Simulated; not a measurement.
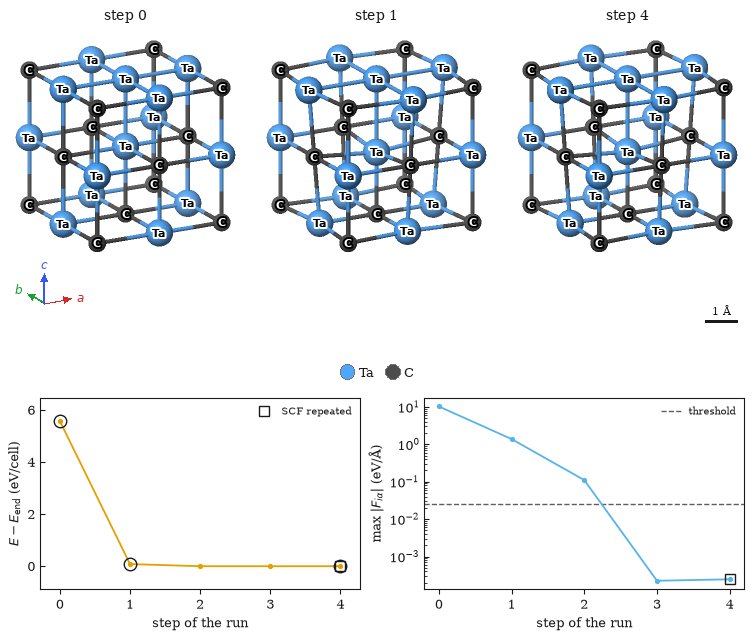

Frames of a relaxation of a defect cell of composition Ta$_{9}$C$_{7}$ (coarse preliminary run), marked on the history of the run. Style: ball-and-stick. Shown: the atoms within 4.2 Å of the atom that moves most (axes of the conventional cell (4 times the calculation's cell) (origin shifted)), from a free direction. Lengths and directions refer to the drawn axes.

Case: Ta on a C site (b), charge +0, atoms relaxed at the host's cell.

Computed with DFT PBE, scalar-relativistic, plane waves, PAW.

Input
```yaml
crystal:
  lattice:
    - [0.0, 4.4754013011, -4.4754013011]
    - [4.4754013011, 4.4754013011, 0.0]
    - [4.4754013011, 0.0, -4.4754013011]
  atoms:
    - { symbol: Ta, position: [0.5, 0.5, 0.0] }
    - { symbol: Ta, position: [0.5, 0.0, 0.0] }
    - { symbol: Ta, position: [1.0, 0.5, 0.0] }
    - { symbol: Ta, position: [1.0, 0.0, 0.0] }
    - { symbol: Ta, position: [0.5, 0.5, 0.5] }
    - { symbol: Ta, position: [0.5, 0.0, 0.5] }
    - { symbol: Ta, position: [1.0, 0.5, 0.5] }
    - { symbol: Ta, position: [1.0, 0.0, 0.5] }
    - { symbol: Ta, position: [0.25, 0.75, 0.25] }
    - { symbol: C, position: [0.25, 0.25, 0.25] }
    - { symbol: C, position: [0.75, 0.75, 0.25] }
    - { symbol: C, position: [0.75, 0.25, 0.25] }
    - { symbol: C, position: [0.25, 0.75, 0.75] }
    - { symbol: C, position: [0.25, 0.25, 0.75] }
    - { symbol: C, position: [0.75, 0.75, 0.75] }
    - { symbol: C, position: [0.75, 0.25, 0.75] }
basis:
  ecutwfc: 420
  xc_grid: 2
kpoints:
  mp_grid: { grid: [1, 1, 1], shift: [0.0, 0.0, 0.0] }
hamiltonian:
  xc: pbe
scf:
  occupations: { method: gaussian, width: 0.1 }
output:
  forces: true
  stress: false
  eigenvalues: true
relax:
  adjacent_minimum: "off"
  f_tol: 0.025
  max_steps: 45
```

Command:
```bash
dft run input.yaml --threads 4 --pin off --max-ram 10240MiB --backend cpu --events-out ev --progress --plain --runs-dir out
```

Describe the path.

Answer. Over 3 accepted moves (4 points after the start) the energy falls by 5.578 eV per cell of the calculation. Largest force component: 10 eV/Å at the start, 0.00025 eV/Å at the end. 1 step only repeated the SCF at the same geometry. The largest moves, 0.17 Å, are those of Ta1, Ta2, Ta4, Ta5, Ta7 and Ta8. Ta5 goes along −c. C stays in place. The lattice vectors keep their values. Near-neighbour distances that change, for instance: Ta1–Ta2 3.165 → 2.917 Å, Ta1–Ta2 (another image) 3.165 → 3.412 Å, Ta1–Ta9 2.238 → 2.412 Å, Ta1–C16 2.238 → 2.063 Å. Among the angles between lasting bonds that change: C11–Ta5–C14 180.0° → 171.1°, Ta9–Ta5–C11 90.0° → 85.5°, C11–Ta5–C16 90.0° → 94.5°. The run took 10 s on 4 threads of Intel(R) Xeon(R) Processor @ 2.50GHz (Skylake/Cascade Lake) (shared host), peak memory 0.41 GiB. From step 0 to 1: Ta atoms move most (0.20 Å), energy −5.494 eV per cell of the calculation. From step 1 to 4: Ta atoms move most (0.02 Å), energy −83.3 meV per cell of the calculation.

| step | E − E(0), meV/atom | largest force component, eV/Å | note |
| --- | --- | --- | --- |
| 0 | 0.00 | 10.2654 |  |
| 1 | -343.40 | 1.3815 |  |
| 2 | -348.57 | 0.1105 |  |
| 3 | -348.60 | 0.0002 |  |
| 4 | -348.60 | 0.0002 | same geometry, SCF repeated |

Limits of the set-up: the k-point mesh may be coarse for a cell with partly filled bands; the periodic images lie only 6.3 Å apart, so the values are limited by the cell's size.
